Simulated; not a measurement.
**What a change does: single-point calculation on W**

System: W (Fm-3m, 1 atom in the cell).
Method of the first run: DFT r2SCAN, scalar-relativistic, plane waves, PAW, no spin polarisation.

The structure derives from an entry of the Crystallography Open Database. Text and figures count atoms from 1; the logs count them from 0 in places.

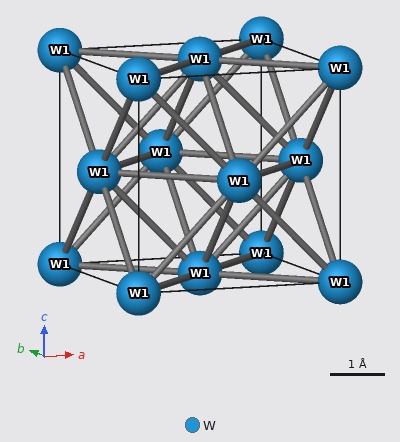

The structure as given in the input (ball-and-stick view of the cell 4 times as large as that of the calculation, set on its symmetry axes, seen slightly off an axis; atoms are numbered from 1 in the order of the input). Near neighbours in the crystal (not all of them lie inside the picture): W has 12 W at 2.87 Å.

## Input, the first run
```yaml
crystal:
  lattice:
    - [0.0, 2.03, 2.03]
    - [2.03, 0.0, 2.03]
    - [2.03, 2.03, 0.0]
  atoms:
    - { symbol: W, position: [0.0, 0.0, 0.0] }
basis:
  ecutwfc: 500
kpoints:
  mp_grid: { grid: [22, 22, 22] }
hamiltonian:
  xc: r2scan
scf:
  occupations: { method: gaussian, width: 0.15 }
output:
  forces: true
  stress: true
  eigenvalues: true
```

Hardware: 1 thread of an x86-64 CPU, shared host.

## Output, shortened to warnings, some set-up lines, iterations and results (the first run)
```
Basis set: ecut = 500 eV, 411 PW (Γ), exchange–correlation on 96×96×96 points (64 copies of the dense FFT grid, shifted against one another)
Symmetry: 48 space group operations
k-points: 328 of 10648
Initial density: superposition of atomic densities (neutral atoms: chi_scale 0, normalization atom), corrected by the library's trained network
[...]
SCF iter   1: F=—  HF=-10396.720777 eV  |F-HF|=—  |Δ(HF+E_count)|=         —  Δρ=6.03e-3  dr2=2.95e-3  dr2_τ=3.96e-2  ethr=1.77e-3  ⟨swp⟩=5.0  Hψ=20682  notcnv=0
SCF iter   2: F=—  HF=-10396.731220 eV  |F-HF|=—  |Δ(HF+E_count)|=   1.04e-2  Δρ=2.90e-3  dr2=3.69e-4  dr2_τ=8.91e-5  ethr=2.11e-5  ⟨swp⟩=2.3  Hψ=7758  notcnv=0
SCF iter   3: F=—  HF=-10396.731623 eV  |F-HF|=—  |Δ(HF+E_count)|=   4.02e-4  Δρ=1.06e-3  dr2=5.08e-5  dr2_τ=1.50e-5  ethr=2.64e-6  ⟨swp⟩=2.4  Hψ=4664  notcnv=0
SCF iter   4: F=—  HF=-10396.731674 eV  |F-HF|=—  |Δ(HF+E_count)|=   5.13e-5  Δρ=4.14e-5  dr2=1.28e-7  dr2_τ=3.26e-8  ethr=3.63e-7  ⟨swp⟩=2.7  Hψ=5480  notcnv=0
SCF iter   5: F=-10396.731674 eV  HF=-10396.731674 eV  |F-HF|=3.94e-9  |Δ(HF+E_count)|=   8.76e-8  Δρ=7.51e-6  dr2=2.71e-9  dr2_τ=3.64e-10  ethr=9.12e-10  ⟨swp⟩=2.0  Hψ=5553  …
SCF iter   6: F=-10396.731674 eV  HF=-10396.731674 eV  |F-HF|=2.73e-11  |Δ(HF+E_count)|=   4.68e-9  Δρ=7.99e-7  dr2=5.05e-11  dr2_τ=4.20e-12  ethr=1.94e-11  ⟨swp⟩=2.2  …
SCF 1 converged in 6 iterations: F = -10396.731674 eV  dr2 = 5.05e-11
SCF converged after 6 iterations
Free energy (F): -10396.731674 eV
Harris-Foulkes:  -10396.731674 eV  (|F-HF|=2.73e-11)
Internal energy: -10396.717346 eV  (E = F + TS)
E sigma→0 (E₀):  -10396.724510 eV
Entropy (-TS):   -0.014328 eV (-14.328 meV/atom)
Fermi energy:    20.684030 eV
--- Per-component energies (eV) ---
  E_band       = -112.967836
  E_kinetic    = 448.698938
  E_local      = -638.074880  (includes V_loc(G=0)·N_el)
  E_nonlocal   = 1.284474
  E_hartree    = 226.703472
  E_xc         = -248.127679
  E_vxc        = -258.673351  (∫ρ·V_xc dr)
  E_paw        = -8593.018099  (= ΣΔE_a)
  E_vpaw       = -133.011971  (= ΣTr[D̂ρ^β])
  E_aug_tail   = -0.000040  (compensation charges beyond the density's cutoff)
  E_vtau       = 13.402151  (kinetic-family band-sum trace: ∫τ·v_τ [+ j·A + Jᵃ·Aᵃ] dr)
  E_ewald      = -1593.595583
  E_core_change = -0.587949  (= ΣΔE_core)
  E_smearing   = -0.014328  (= −TS)
  E_closure    = 0.000000  (closes the sum)
  Σ components = -10396.731674   (vs F -10396.731674, Δ=0.00e0)
--- Forces (eV/Å), atoms counted from 1 ---
  atom   1  W     -0.00000000     0.00000000     0.00000000
  max |Σ_I F_I| component: 1.85e-32 eV/Å
--- Stress (GPa, compression-positive) ---
       -9.002232       0.000000       0.000000
        0.000000      -9.002232      -0.000000
       -0.000000       0.000000      -9.002232
  P = ⅓ Tr σ = -9.0022 GPa (-90.022 kbar)
```

The second run used a changed input.

## The two runs side by side

| quantity | the first run | the second run |
| --- | --- | --- |
| outcome | converged | converged |
| free energy per atom (eV) | −10396.7317 | −10396.7307 |
| energy per atom, smearing taken to zero (eV) | −10396.7245 | −10396.7231 |
| gap on the mesh (eV) | 0.00 | 0.00 |
| pressure (GPa) | −9.00 | −8.84 |
| largest force (eV/Å) | 0.000 | 0.000 |
| SCF iterations | 6 | 6 |
| irreducible k-points | 328 | 256 |
| plane waves at Γ | 411 | 411 |
| wall time (shared host) | 4.1 s | 3.5 s |

Which change of the input explains these differences?

The change (lines with − go, lines with + come):
```diff
-  mp_grid: { grid: [22, 22, 22] }
+  mp_grid: { grid: [20, 20, 20] }
```

The free energy of the second run is 0.9 meV per atom higher, which measures how much it depends on this numerical setting. The pressure goes from −9.00 to −8.84 GPa. The number of SCF iterations is the same. The irreducible k-points go from 328 to 256.

## Output, shortened to warnings, some set-up lines, iterations and results (the second run)
```
Basis set: ecut = 500 eV, 411 PW (Γ), exchange–correlation on 96×96×96 points (64 copies of the dense FFT grid, shifted against one another)
Symmetry: 48 space group operations
k-points: 256 of 8000
Initial density: superposition of atomic densities (neutral atoms: chi_scale 0, normalization atom), corrected by the library's trained network
[...]
SCF iter   1: F=—  HF=-10396.719681 eV  |F-HF|=—  |Δ(HF+E_count)|=         —  Δρ=5.92e-3  dr2=2.74e-3  dr2_τ=3.96e-2  ethr=1.77e-3  ⟨swp⟩=5.0  Hψ=16014  notcnv=0
SCF iter   2: F=—  HF=-10396.730288 eV  |F-HF|=—  |Δ(HF+E_count)|=   1.06e-2  Δρ=2.92e-3  dr2=3.75e-4  dr2_τ=8.65e-5  ethr=1.96e-5  ⟨swp⟩=2.3  Hψ=6083  notcnv=0
SCF iter   3: F=—  HF=-10396.730696 eV  |F-HF|=—  |Δ(HF+E_count)|=   4.08e-4  Δρ=1.02e-3  dr2=4.74e-5  dr2_τ=1.44e-5  ethr=2.68e-6  ⟨swp⟩=2.4  Hψ=3689  notcnv=0
SCF iter   4: F=—  HF=-10396.730744 eV  |F-HF|=—  |Δ(HF+E_count)|=   4.83e-5  Δρ=3.94e-5  dr2=1.02e-7  dr2_τ=2.89e-8  ethr=3.39e-7  ⟨swp⟩=2.7  Hψ=4289  notcnv=0
SCF iter   5: F=-10396.730744 eV  HF=-10396.730744 eV  |F-HF|=3.34e-9  |Δ(HF+E_count)|=   9.32e-8  Δρ=6.85e-6  dr2=2.21e-9  dr2_τ=3.77e-10  ethr=7.29e-10  ⟨swp⟩=2.1  Hψ=4377  …
SCF iter   6: F=-10396.730744 eV  HF=-10396.730744 eV  |F-HF|=1.64e-11  |Δ(HF+E_count)|=   3.97e-9  Δρ=6.29e-7  dr2=3.10e-11  dr2_τ=2.88e-12  ethr=1.58e-11  ⟨swp⟩=2.2  …
SCF 1 converged in 6 iterations: F = -10396.730744 eV  dr2 = 3.10e-11
SCF converged after 6 iterations
Free energy (F): -10396.730744 eV
Harris-Foulkes:  -10396.730744 eV  (|F-HF|=1.64e-11)
Internal energy: -10396.715517 eV  (E = F + TS)
E sigma→0 (E₀):  -10396.723130 eV
Entropy (-TS):   -0.015228 eV (-15.228 meV/atom)
Fermi energy:    20.676847 eV
--- Per-component energies (eV) ---
  E_band       = -112.998320
  E_kinetic    = 448.687027
  E_local      = -638.010843  (includes V_loc(G=0)·N_el)
  E_nonlocal   = 1.266601
  E_hartree    = 226.667440
  E_xc         = -248.130063
  E_vxc        = -258.671851  (∫ρ·V_xc dr)
  E_paw        = -8593.012107  (= ΣΔE_a)
  E_vpaw       = -133.003224  (= ΣTr[D̂ρ^β])
  E_aug_tail   = -0.000040  (compensation charges beyond the density's cutoff)
  E_vtau       = 13.399201  (kinetic-family band-sum trace: ∫τ·v_τ [+ j·A + Jᵃ·Aᵃ] dr)
  E_ewald      = -1593.595583
  E_core_change = -0.587949  (= ΣΔE_core)
  E_smearing   = -0.015228  (= −TS)
  E_closure    = 0.000000  (closes the sum)
  Σ components = -10396.730744   (vs F -10396.730744, Δ=0.00e0)
--- Forces (eV/Å), atoms counted from 1 ---
  atom   1  W     -0.00000000     0.00000000    -0.00000000
  max |Σ_I F_I| component: 2.05e-32 eV/Å
--- Stress (GPa, compression-positive) ---
       -8.837200       0.000000       0.000000
       -0.000000      -8.837200      -0.000000
        0.000000      -0.000000      -8.837200
  P = ⅓ Tr σ = -8.8372 GPa (-88.372 kbar)
```

For both runs: Spin–orbit coupling is left out, which matters for W. For the first run: The cell is under a tension of 9.0 GPa at this level, so it is not at its volume of zero pressure. For the second run: The cell is under a tension of 8.8 GPa at this level, so it is not at its volume of zero pressure.
